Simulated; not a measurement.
**Run report: Sr₂Ti₂O₅, single-point calculation (part 2 of 2)**

Continued. System: Sr₂Ti₂O₅ (9 atoms in the cell). Method: DFT PBEsol, scalar-relativistic, plane waves, PAW, spin-polarised; cutoff 420 eV, 4×4×4 k-mesh, Gaussian smearing of 0.1 eV, collinear spins. The structure derives from a Materials Project entry.

Geometry of the input (Å; fractional positions):
```
3.9077  -3.9753  0.0000
3.9077  3.9753  0.0000
0.0000  0.0000  3.9400
Sr 0.7535  0.2465  0.0000
Sr 0.2465  0.7535  0.0000
Ti 0.7504  0.7504  0.5000
Ti 0.2496  0.2496  0.5000
O  0.0000  0.5000  0.5000
O  0.5000  -0.0000  0.5000
O  0.7252  0.7252  0.0000
O  0.2748  0.2748  0.0000
O  0.0000  0.0000  0.5000
```

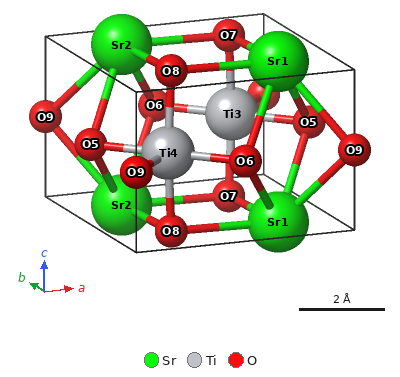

Figure 1. The structure (ball-and-stick view of the cell of the calculation, seen slightly off an axis; atoms are numbered from 1 in the order of the input). An atom can appear more than once, as a periodic image.

```
SCF converged after 22 iterations
Magnetization: 0.4719 μB (37.2360 up, 36.7640 down)
Absolute magnetization: 0.5263 μB (∫|ρ↑−ρ↓|, with the PAW one-centre terms)
Spin contamination: 0.0025 ħ² per cell (⟨S²⟩ above its minimum at these occupations)
Per-site moments (μB) at R_I (Å): [(0.005322433841960433, 1.1037759778131386), (0.00532243384196049, 1.1037759778131386), (0.12082612376367123, 0.8046829854772498), (0.1208261237636712, 0.80468298547725), (-0.003823118067653235, 0.8199142652812473), (-0.003823118067653316, 0.8199142652812473), (-0.0061747582349318715, 0.8166841837421371), (-0.006174758234931837, 0.8166841837421371), (0.0018955597286825067, 0.8046829854772498)]
Free energy (F): -14750.367162 eV
Harris-Foulkes:  -14750.367162 eV  (|F-HF|=1.56e-9)
Internal energy: -14750.346162 eV  (E = F + TS)
E sigma→0 (E₀):  -14750.356662 eV
Entropy (-TS):   -0.021000 eV (-2.333 meV/atom)
Fermi energy:    11.422197 eV
--- Per-component energies (eV) ---
  E_band       = -488.623493
  E_kinetic    = 1907.166505
  E_local      = -4787.578562  (includes V_loc(G=0)·N_el)
  E_nonlocal   = 658.989756
  E_hartree    = 1683.369535
  E_xc         = -904.479267
  E_vxc        = -1038.272387  (∫ρ·V_xc dr)
  E_paw        = -8091.038186  (= ΣΔE_a)
  E_vpaw       = -595.679345  (= ΣTr[D̂ρ^β])
  E_aug_tail   = 0.012490  (compensation charges beyond the density's cutoff)
  E_ewald      = -5217.512336
  E_core_change = 0.723903  (= ΣΔE_core)
  E_smearing   = -0.021000  (= −TS)
  E_closure    = -0.000000  (closes the sum)
  Σ components = -14750.367162   (vs F -14750.367162, Δ=0.00e0)
--- Forces (eV/Å), atoms counted from 1 ---
  atom   1  Sr     0.00000000    -0.06838228     0.00000000
  atom   2  Sr     0.00000000     0.06838228     0.00000000
  atom   3  Ti     0.34601329     0.00000000     0.00000000
  atom   4  Ti    -0.34601329     0.00000000     0.00000000
  atom   5  O      0.00000000     0.00000000     0.00000000
  atom   6  O      0.00000000     0.00000000     0.00000000
  atom   7  O     -0.04237583     0.00000000     0.00000000
  atom   8  O      0.04237583     0.00000000     0.00000000
  atom   9  O      0.00000000     0.00000000     0.00000000
  max |Σ_I F_I| component: 4.16e-17 eV/Å
--- Stress (GPa, compression-positive) ---
       -5.971451       0.000000       0.000000
        0.000000      -7.047419       0.000000
        0.000000       0.000000      -7.297444
  P = ⅓ Tr σ = -6.7721 GPa (-67.721 kbar)
--- Band table (eV; the first three rows and the last of 42) ---
  k-point 0 ↑: bands = ["-46.7056", "-46.7034", "-23.8164", "-23.7778", "-23.1946", "-23.1335", "-23.0952", "-23.0927", "-23.0902", "-23.0465", "-8.2001", "-7.7448", "-7.7386", "-7.5797", "-7.3741", "-5.8475", "-5.8319", "-5.7964", "-5.7427", "-5.7284", "-5.4105", "4.7283", "4.7336", "5.3980", "6.1704", "6.2486", "6.3336", "6.5155", "6.7788", "7.0219", "7.1588", "7.2809", "7.6513", "8.0336", "8.1276", "8.5165", "10.7909", "11.0685", "11.1792", "11.3372", "12.3703", "12.8860", "13.1438", "13.5763", "13.9272", "14.1221", "14.2848"]
  k-point 1 ↑: bands = ["-46.7049", "-46.7028", "-23.8144", "-23.7696", "-23.1928", "-23.1320", "-23.1245", "-23.1210", "-23.0909", "-23.0450", "-8.2527", "-7.5895", "-7.4450", "-7.3806", "-7.3494", "-5.9132", "-5.9068", "-5.8298", "-5.7692", "-5.7011", "-5.5294", "4.7335", "5.0950", "5.3886", "5.5801", "5.6283", "5.7984", "5.8060", "6.3984", "7.0038", "7.1987", "7.3079", "7.3365", "7.4334", "8.1376", "8.4240", "10.7683", "11.2549", "11.9413", "11.9944", "12.5394", "13.1613", "13.1642", "13.9483", "14.5392", "14.8857", "14.9180"]
  k-point 2 ↑: bands = ["-46.7043", "-46.7022", "-23.8132", "-23.7613", "-23.1910", "-23.1584", "-23.1451", "-23.1306", "-23.0896", "-23.0435", "-8.3833", "-7.3996", "-7.2190", "-7.1305", "-7.0818", "-6.0892", "-6.0734", "-5.9838", "-5.8138", "-5.7388", "-5.3708", "4.5619", "4.7992", "5.0459", "5.3306", "5.3766", "5.4242", "5.4715", "6.6247", "6.7028", "6.7216", "6.8327", "7.0362", "7.4741", "8.3824", "8.7723", "10.4099", "11.3380", "12.7455", "12.8449", "13.1207", "13.1945", "13.5341", "13.9760", "14.8010", "15.0115", "15.6588"]
  k-point 20 ↓: bands = ["-46.5409", "-46.5409", "-23.7752", "-23.7722", "-23.0875", "-23.0207", "-22.9761", "-22.9759", "-22.9029", "-22.8500", "-7.8220", "-7.6984", "-7.6122", "-7.5801", "-7.5751", "-5.7852", "-5.7512", "-5.7194", "-5.4451", "-5.3988", "-5.3930", "4.4400", "4.4773", "4.8310", "4.8403", "5.0639", "5.5560", "6.1341", "6.1832", "6.2580", "6.4373", "7.0948", "7.1573", "7.3638", "7.8089", "8.6874", "11.1657", "11.9691", "13.0174", "13.0447", "13.0453", "13.3735", "13.5079", "14.1033", "15.0590", "16.1364", "16.3169"]
--- Löwdin populations: 9 sites ---
  site symbol       q [e]    m [muB]
     0     Sr      8.3303     0.0069
     1     Sr      8.3303     0.0069
     2     Ti     11.0457     0.2186
     3     Ti     11.0457     0.2186
     4      O      6.8847    -0.0059
     5      O      6.8847    -0.0059
     6      O      6.8771    -0.0081
     7      O      6.8771    -0.0081
     8      O      6.8736     0.0072
  spilling = 0.011498 (of n_electrons = 74.000000)
```

**File populations.tsv**
```
# site	symbol	l	j	q_up	q_dn
# orbitals = lowdin
# n_electrons = 74.000000
# spilling = 0.011498
0	Sr	0_4S	-	0.980681	0.980445
0	Sr	0_5S	-	0.200110	0.193933
0	Sr	1_4P	-	2.987821	2.987358
1	Sr	0_4S	-	0.980681	0.980445
1	Sr	0_5S	-	0.200110	0.193933
1	Sr	1_4P	-	2.987821	2.987358
2	Ti	0_3S	-	0.963316	0.963092
2	Ti	0_4S	-	0.290521	0.274795
2	Ti	1_3P	-	2.993940	2.993630
2	Ti	2_3D	-	1.384369	1.182035
3	Ti	0_3S	-	0.963316	0.963092
3	Ti	0_4S	-	0.290521	0.274795
3	Ti	1_3P	-	2.993940	2.993630
3	Ti	2_3D	-	1.384369	1.182035
4	O	0_2S	-	0.897886	0.897677
4	O	1_2P	-	2.541502	2.547590
5	O	0_2S	-	0.897886	0.897677
5	O	1_2P	-	2.541502	2.547590
6	O	0_2S	-	0.895363	0.895486
6	O	1_2P	-	2.539109	2.547135
7	O	0_2S	-	0.895363	0.895486
7	O	1_2P	-	2.539109	2.547135
8	O	0_2S	-	0.909413	0.907702
8	O	1_2P	-	2.530988	2.525478
```

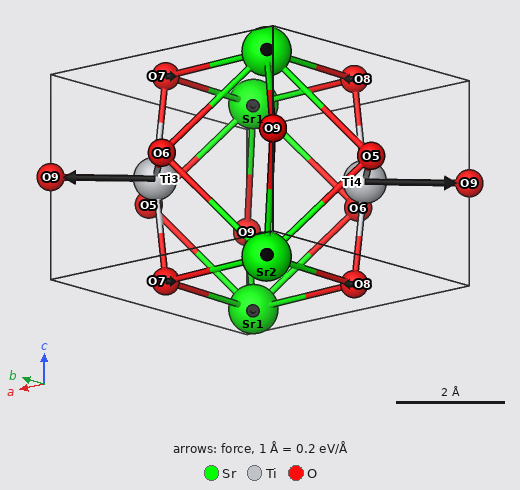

Figure 2. Forces on the atoms as black arrows (ball-and-stick view of the cell of the calculation, seen at an oblique angle; atoms are numbered from 1 in the order of the input). The largest act on Ti3, Ti4 (0.35 eV/Å). The geometry is not a stationary point of this energy.

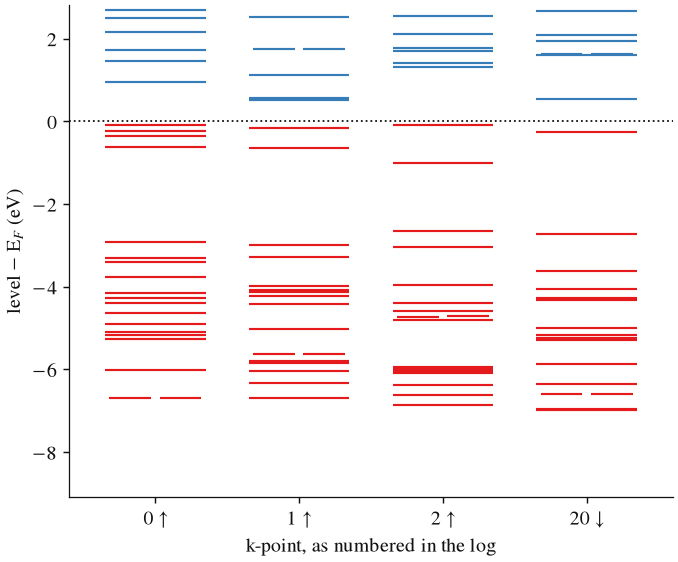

Figure 3. Kohn–Sham levels near the Fermi level (dotted) at the few k-points that the log prints; levels within 0.02 eV of each other stand side by side. The system is metallic on the full mesh.

**Key numbers**

| quantity | value |
| --- | --- |
| outcome | converged |
| space group (tolerance 0.01 Å) | Cmmm (65) |
| electrons treated | 74 |
| free energy | −14750.3672 eV |
| Fermi energy | 11.422 eV |
| gap on the k-point mesh | none (metallic) |
| net moment of the cell | 0.47 μB |
| integrated absolute moment | 0.53 μB |
| pressure | −6.77 GPa |
| largest force (length of the vector) | 0.346 eV/Å |
| hardware | 2 threads of Intel Xeon @ 2.50GHz (Skylake/Cascade Lake), 189 GiB of memory available, shared host |
| wall time | 39 s (CPU time 72 s) |
| peak memory | 0.54 GiB |

**Notes**

The cell is under a tension of 6.8 GPa at this level, so it is not at its volume of zero pressure.
